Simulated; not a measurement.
SnSb: several calculations on one system

**1. Relaxation**

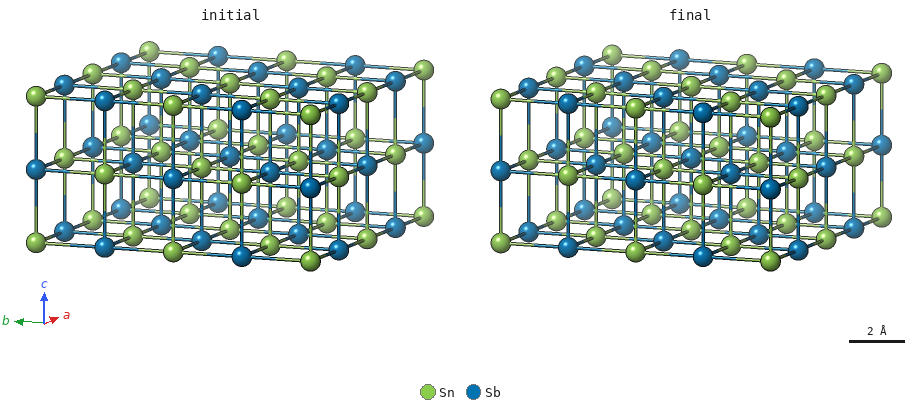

The structure of crystalline SnSb (set up in R-3m) before (left) and after (right) a relaxation, at one scale.

A ball-and-stick model of the conventional cell (4 times the calculation's cell), repeated 2 × 2 × 1 with one cell outlined, seen from a free direction. Lengths and directions refer to the drawn axes.

Case: relaxed at 60 GPa.

These are results of an electronic-structure code, DFT PBE, scalar-relativistic, plane waves, PAW, not measurements. Set-up: plane-wave cutoff 420 eV; k-point mesh 15 × 15 × 15; occupations gaussian; smearing width 0.1 eV; target pressure 60 GPa; no spin polarisation; cell and atoms relaxed; force threshold 0.008 eV/Å; at most 50 steps.

> Describe what moved and what it gained.

The energy rises by 342 meV per atom in 2 accepted moves (4 points after the start). With the target pressure of 60 GPa, the enthalpy E + pV changes by −45.9 meV per atom. All forces vanish by symmetry, so only the cell relaxes. The pressure goes from 46.38 to 59.95 GPa. The line search rejected the trial step at point 1 of the run, counted from 0. The SCF was repeated once at an unchanged geometry on a basis and grid sized afresh for the cell, which shifted the energy by 0.6 meV per atom at most. No atom moves by more than 0.005 Å relative to the cell. Cell: a = b = c 5.469 → 5.375 Å (−1.7 %). Volume −5.1 %. Near-neighbour distances that change, for instance: Sb–Sn 2.735 → 2.688 Å. The space group stays Fm-3m (No. 225). The run took of the order of 2.3 core-minutes on a shared host.

**2. Relaxation**

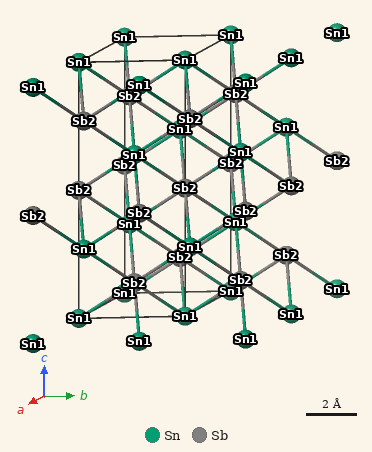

Crystalline SnSb (set up in R-3m), before the relaxation. The picture is a ball-and-stick view of the conventional cell (3 times the calculation's cell), repeated 2 × 2 × 1 with one cell outlined, seen slightly off an axis. Lengths and directions refer to the drawn axes.

The calculation used DFT PBE, scalar-relativistic, plane waves, PAW.

Input
```yaml
crystal:
  lattice:
    - [2.153413929, 1.2432741116, 3.5737475825]
    - [-2.153413929, 1.2432741116, 3.5737475825]
    - [0.0, -2.4865482231, 3.5737475825]
  atoms:
    - { symbol: Sn, position: [0.0, 0.0, 0.0] }
    - { symbol: Sb, position: [0.5, 0.5, 0.5] }
basis:
  ecutwfc: 420
kpoints:
  mp_grid: { grid: [12, 12, 12] }
hamiltonian:
  xc: pbe
scf:
  occupations: { method: gaussian, width: 0.1 }
output:
  forces: true
  stress: true
  eigenvalues: true
relax:
  adjacent_minimum: "off"
  f_tol: 0.005
  max_steps: 80
  cell: { stress_tol: 0.05 }
```

Q: Predict the outcome.

A: After 3 accepted moves (4 points after the start) the energy has fallen by 5.2 meV per atom. All forces vanish by symmetry, so only the cell relaxes. Pressure: 1.74 GPa at the start and 0.01 GPa at the end. At 1 point the geometry stayed and the basis and grid were re-selected for the new cell (energy shift of 0.2 meV per atom at most each time). The atoms keep their places relative to the cell (all moves are under 0.005 Å). Cell: a = b 4.307 → 4.371 Å (+1.5 %), c 10.721 → 10.739 Å (+0.2 %). Volume +3.2 %. Among the contacts that change: Sn1–Sb2 3.062 → 3.094 Å. The space group stays R-3m (No. 166).

History of the run:

```
step  E − E(0), meV/atom  pressure, GPa  volume, Å³/atom                      note
   0                0.00           1.74           28.704                          
   1               -3.42          -0.85           30.147                          
   2               -4.96          -0.07           29.665                          
   3               -5.01           0.01           29.622                          
   4               -5.20           0.01           29.622  same geometry, new basis
```

After the run, drawn alike:

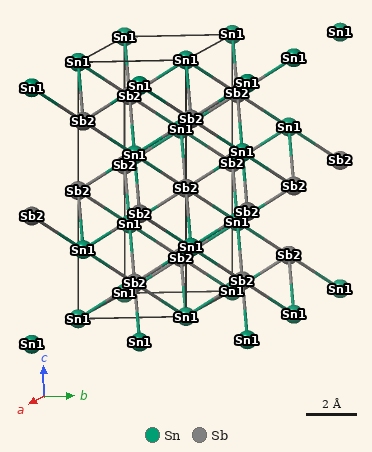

**3. A change**

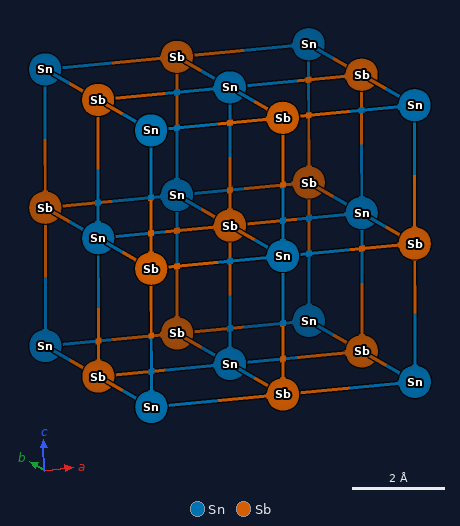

The starting point is a crystal of SnSb (set up in R-3m). A ball-and-stick model of the conventional cell (4 times the calculation's cell), seen slightly off an axis. Lengths and directions refer to the drawn axes.

The calculation used an electronic-structure code, DFT PBE, scalar-relativistic, plane waves, PAW. Set-up: plane-wave cutoff 420 eV; occupations gaussian; smearing width 0.1 eV; no spin polarisation. The k-mesh is chosen for each cell (12×12×12, 15×15×15).

The variant: The crystal is put under a hydrostatic pressure of 30 GPa. Cell and atoms are relaxed at that pressure.

> What does the calculation give for the changed structure?

The energy rises by 525 meV per atom. (The two runs use different k-meshes.) Pressure: 0.0 GPa before, 30.0 GPa after. Cell: a = b = c 6.188 → 5.617 Å (−9.2 %), α 89.9° → 90.0°, β 89.9° → 90.0°, γ 89.9° → 90.0°. Volume −25.2 %. The atoms keep their places relative to the cell (all moves are under 0.005 Å). Some distances before and after: Sb–Sn 3.094 → 2.809 Å. The space group (tolerance 0.01 Å) goes from R-3m (No. 166) to Fm-3m (No. 225).

The changed structure in the same view:

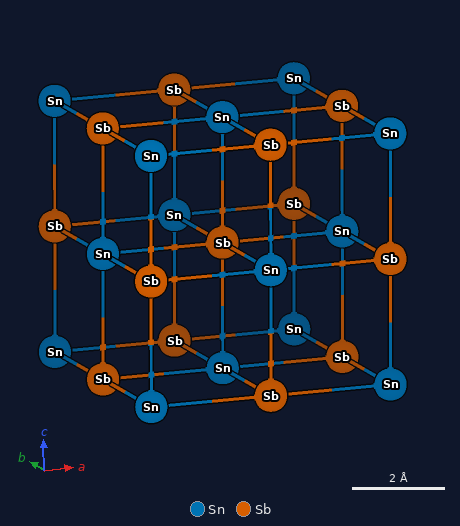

**4. Series**

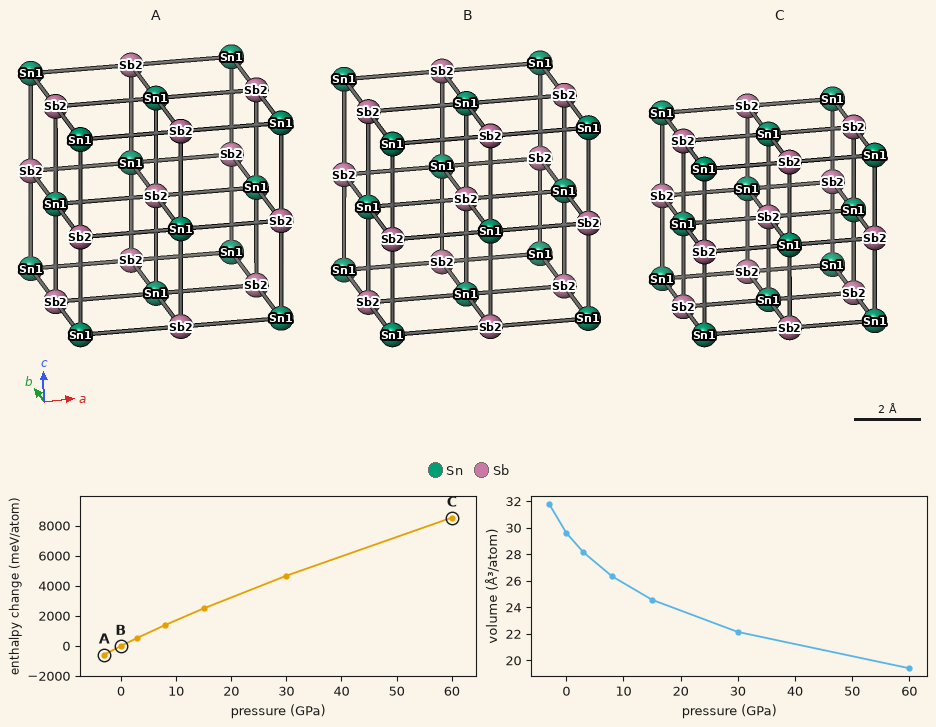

Members of a series of calculations on solid SnSb (set up in R-3m), marked on the first curve. A ball-and-stick model of the conventional cell (4 times the calculation's cell), seen slightly off an axis. Lengths and directions refer to the drawn axes.

Theory: DFT PBE, scalar-relativistic, plane waves, PAW. Set-up: plane-wave cutoff 420 eV; occupations gaussian; smearing width 0.1 eV; no spin polarisation. The k-mesh is chosen for each cell (12×12×12, 15×15×15).

### Describe the series.

The structure is relaxed at several pressures. A (pressure −3.0 GPa): enthalpy change −573 meV/atom, volume 31.80 Å³ per atom. B (pressure 0.0 GPa): enthalpy change 0.0 meV/atom, volume 29.62 Å³ per atom. C (pressure 60.0 GPa): enthalpy change 8538 meV/atom, volume 19.42 Å³ per atom. The rest compares A with C. The volume changes by −38.9 %, with a = b = c 6.336 → 5.375 Å (−15.2 %). Some distances before and after: Sb–Sn 3.168 → 2.688 Å.
